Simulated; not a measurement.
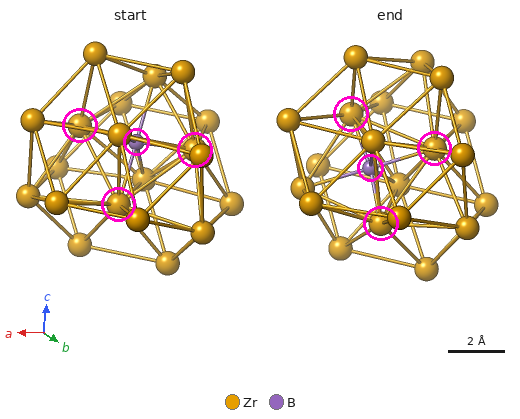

The two relaxed end points of a path for a defect cell of composition Zr18B (19 atoms in the cell). Style: ball-and-stick. Shown: the atoms within 4.3 Å of the middle of the path, from a free direction. The atoms that move most are ringed. Bonds to atoms that aren't drawn are left out.

All numbers below come from DFT PBE, scalar-relativistic, plane waves, PAW.

Input file:
```yaml
crystal:
  lattice:
    - [-4.8517212585, 2.8011425747, 5.1654655887]
    - [0.0, -5.6022851492, 5.1654655887]
    - [4.8517212585, 2.8011425746, 5.1654655887]
  atoms:
    - { symbol: Zr, position: [0.5284368908, 0.5114751801, 0.1876409829] }
    - { symbol: Zr, position: [0.8447804167, 0.1951084244, 0.1876352357] }
    - { symbol: Zr, position: [0.2020307287, 0.5277766098, 0.5292192243] }
    - { symbol: Zr, position: [0.1944131339, 0.8611122791, 0.2220671305] }
    - { symbol: Zr, position: [0.5040448986, 0.170668737, 0.5383737206] }
    - { symbol: Zr, position: [0.8632792725, 0.5299965397, 0.8446769568] }
    - { symbol: Zr, position: [0.8611424217, 0.8686663488, 0.5292242631] }
    - { symbol: Zr, position: [0.1821814811, 0.1914973348, 0.8743922086] }
    - { symbol: Zr, position: [0.5247887713, 0.8488962464, 0.8744274374] }
    - { symbol: Zr, position: [0.5311853637, 0.7480299669, 0.4707807757] }
    - { symbol: Zr, position: [0.8141050693, 0.4807723066, 0.4432138094] }
    - { symbol: Zr, position: [0.1661516025, 0.8327716137, 0.7553545155] }
    - { symbol: Zr, position: [0.0814155214, 0.1978352456, 0.470626909] }
    - { symbol: Zr, position: [0.4704085601, 0.4591971277, 0.8107259888] }
    - { symbol: Zr, position: [0.8222902747, 0.8078981208, 0.117227613] }
    - { symbol: Zr, position: [0.7925420819, 0.1370791644, 0.8106955488] }
    - { symbol: Zr, position: [0.1411848156, 0.4890363875, 0.1171933918] }
    - { symbol: Zr, position: [0.4560512612, 0.122856521, 0.1611719662] }
    - { symbol: B, position: [0.312442532, -0.0209395975, 0.4490128317] }
basis:
  ecutwfc: 420
  xc_grid: 2
kpoints:
  mp_grid: { grid: [3, 3, 3], shift: [0.0, 0.0, 0.0] }
hamiltonian:
  xc: pbe
scf:
  occupations: { method: gaussian, width: 0.1 }
output:
  forces: true
neb:
  images: 3
  f_tol: 0.05
  max_iterations: 70
  order_check: false
  final_atoms:
    - { symbol: Zr, position: [0.5292192243, 0.5277766098, 0.2020307287] }
    - { symbol: Zr, position: [0.8743922086, 0.1914973348, 0.1821814811] }
    - { symbol: Zr, position: [0.1876409829, 0.5114751801, 0.5284368908] }
    - { symbol: Zr, position: [0.2220671305, 0.8611122791, 0.1944131339] }
    - { symbol: Zr, position: [0.5383737206, 0.170668737, 0.5040448986] }
    - { symbol: Zr, position: [0.8446769568, 0.5299965397, 0.8632792725] }
    - { symbol: Zr, position: [0.8744274374, 0.8488962464, 0.5247887713] }
    - { symbol: Zr, position: [0.1876352357, 0.1951084244, 0.8447804167] }
    - { symbol: Zr, position: [0.5292242631, 0.8686663488, 0.8611424217] }
    - { symbol: Zr, position: [0.4707807757, 0.7480299669, 0.5311853637] }
    - { symbol: Zr, position: [0.8107259888, 0.4591971277, 0.4704085601] }
    - { symbol: Zr, position: [0.117227613, 0.8078981208, 0.8222902747] }
    - { symbol: Zr, position: [0.1611719662, 0.122856521, 0.4560512612] }
    - { symbol: Zr, position: [0.4432138094, 0.4807723066, 0.8141050693] }
    - { symbol: Zr, position: [0.7553545155, 0.8327716137, 0.1661516025] }
    - { symbol: Zr, position: [0.8106955488, 0.1370791644, 0.7925420819] }
    - { symbol: Zr, position: [0.1171933918, 0.4890363875, 0.1411848156] }
    - { symbol: Zr, position: [0.470626909, 0.1978352456, 0.0814155214] }
    - { symbol: B, position: [0.4490128317, -0.0209395975, 0.312442532] }
```

Command:
```bash
dft run input.yaml --threads 4 --pin off --max-ram 8192MiB --backend cpu --events-out ev --progress --plain --runs-dir out
```

**What barrier does the band find between them, and by what path?**

The two ends have the same energy, and the highest point, image 2, lies 0.39 eV above the start. The B atom travels furthest, 1.33 Å from end to end, along [1 0 −1], on a path that bends up to 0.31 Å away from the straight line. It doesn't move alone: Zr (0.76 Å), Zr (0.76 Å) move with it. The band converged in 8 iterations. The largest component of the band force went from 3.2 to 0.024 eV/Å. The climbing image converged on the top of the path. Its curvatures weren't checked.

Energies of the converged images:

```
image  path (Å)  E (eV)
    0      0.00   0.000
    1      0.61   0.250
    2      1.22   0.386
    3      1.83   0.250
    4      2.44   0.000
```

The geometry at the top of the path:

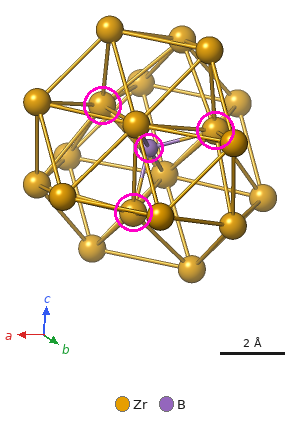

Limits of the set-up: the periodic images lie only 7.6 Å apart, so the values are limited by the cell's size.

The run took 4.8 min on 4 threads of Intel(R) Xeon(R) 6975P-C (Granite Rapids) (shared host), peak memory 3.3 GiB.
